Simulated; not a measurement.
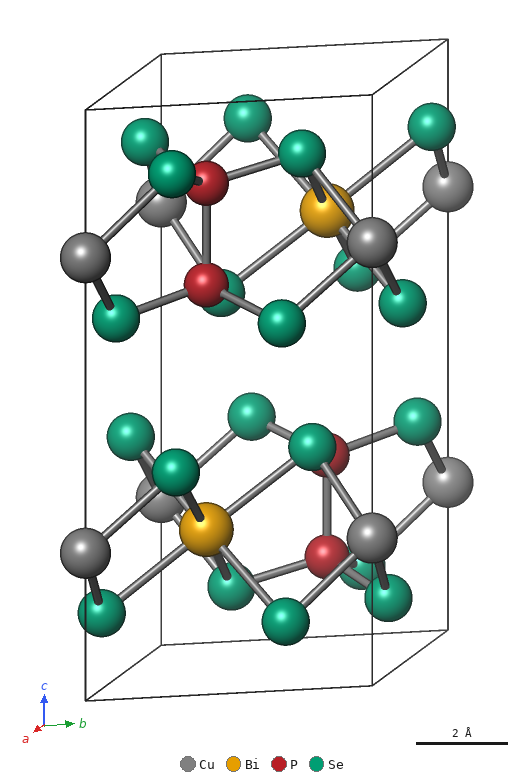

We look at a ball-and-stick model of the crystal slightly off an axis. The lines enclose the conventional unit cell; boundary atoms appear with their images.

Edges and angles: a = 6.541 Å, b = 6.541 Å, c = 13.263 Å, α = 90.00°, β = 90.00°, γ = 120.00°.

A stick is drawn for Bi–Se up to 3.48 Å, Cu–Se up to 3.28 Å, P–P up to 2.48 Å, P–Se up to 2.63 Å (cut-off distances).

The composition is CuBiP2Se6.

### Determine the space group.

P-31c (No. 163), with Cu on 2a, Bi on 2d, P on 4f and Se on 12i.

### What is Se bonded to?

Each Se has one Cu, one Bi and one P in a trigonal pyramidal arrangement (about 2.7 Å to Cu, 3.0 Å to Bi, 2.2 Å to P).

### What is the coordination of Bi?

Each Bi has six Se in an octahedral arrangement at about 3.0 Å.

### Describe the bonded network.

The contacts within bonding distance build CuBiP2Se6 layers parallel to (001).

The structure was taken from a measured structure from the Crystallography Open Database. The atoms were relaxed in a fixed cell with DFT, PBE, plane-wave PAW, scalar-relativistic.

The run behind this (20 atoms in its input) needed 1.7 min on one thread of Intel Xeon 6975P-C (Granite Rapids), with a peak memory of 1.3 GiB. Command: `dft run input.yaml --threads 1 --pin off --max-ram 3072MiB --backend cpu --events-out ev --progress --plain --runs-dir out`. The host was shared with other jobs. The program was a development build.
